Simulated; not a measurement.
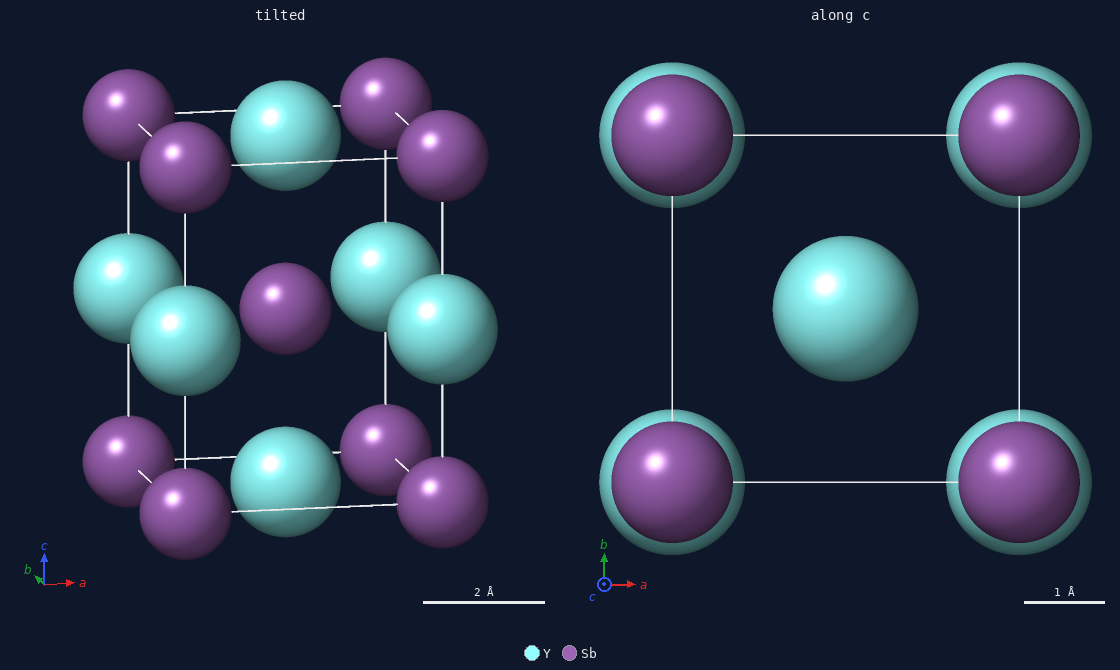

View slightly off an axis and along the c axis, drawn as a spheres-only model. Thin lines show the conventional unit cell, with boundary atoms drawn in all their periodic places.

Give a description of the structure.

Formula: YSb. It belongs to space group I4/mmm (No. 139) and has a body-centred tetragonal lattice. Content of the cell: 2 Y, 2 Sb (Z = 2). Y is linked to six Sb in an octahedral arrangement at about 2.9 to 3.1 Å. Sb is surrounded by six Y in an octahedral arrangement at about 2.9 to 3.1 Å.

The cell started as a structure as deposited in the Crystallography Open Database. The cell was then strained or its atoms displaced on purpose. It went into a calculation with the program.

The PBEsol single point behind this (2 atoms in its input) took 15 s on one thread of Arm Neoverse V1, with a peak memory of 0.46 GiB. The host was shared with other jobs. The program was a development build.
